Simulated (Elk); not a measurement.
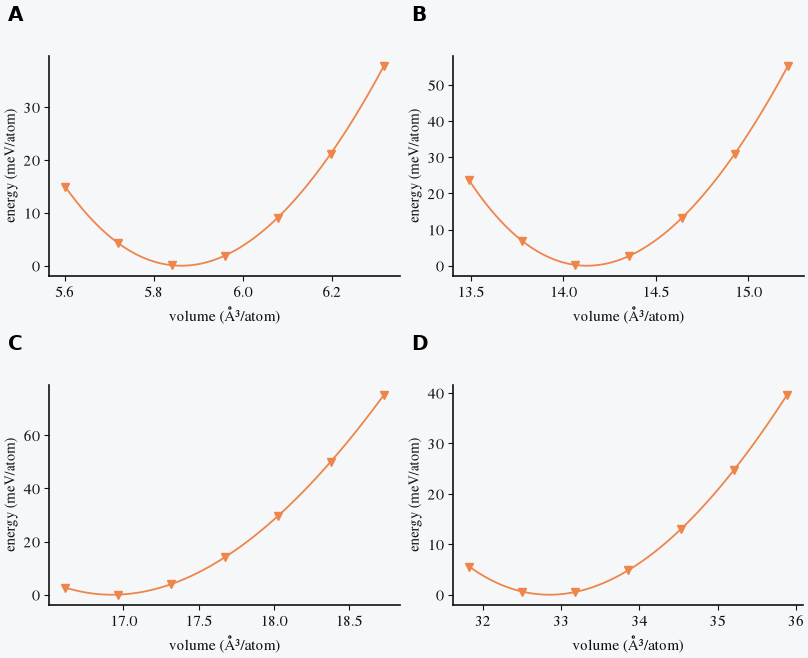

Each panel shows the energy against volume for one of these solids: BN, F-43m (No. 216); BiTe, Fm-3m (No. 225); MoP, P-6m2 (No. 187); TiNb, Cmmm (No. 65).

Computed with Elk 11.2.3 (patched build): all-electron LAPW DFT, no spin polarisation; energies at scaled volumes of the given cell, shape and fractions fixed, counted from the fit's minimum, third-order Birch-Murnaghan fit. Level: PBEsol.

Match the panels to the solids.

A is BN (energy from 0.10 meV/atom to 37.80 meV/atom, V0 5.862 Å³/atom, B0 386 GPa); B is MoP (energy from 0.21 meV/atom to 55.25 meV/atom, V0 14.13 Å³/atom, B0 242 GPa); C is TiNb (energy from 0.05 meV/atom to 75.25 meV/atom, V0 16.93 Å³/atom, B0 145 GPa); D is BiTe (energy from 0.51 meV/atom to 39.63 meV/atom, V0 32.85 Å³/atom, B0 52.9 GPa).

For BiTe, limits of the calculation: spin-orbit coupling left out, heavy elements.

For MoP, limits of the calculation: the atomic fractions, and in a volume scan the shape, are frozen while scaling, which makes layered, chain and framework solids too stiff.

For TiNb, limits of the calculation: the atomic fractions, and in a volume scan the shape, are frozen while scaling, which makes layered, chain and framework solids too stiff.

Wall times with 2 atoms in the input: PBEsol equation of state (2 runs), 4.6 to 18 min each on 2 threads; PBEsol single point (2 runs), 22 min each on 2 to 4 threads. They ran on Arm Neoverse V1 or Intel Xeon Platinum 8488C (Sapphire Rapids). Launch command of the longest: `OMP_NUM_THREADS=2 elk`. The times give a sense of scale, and aren't a controlled comparison. The hosts were shared with other jobs.
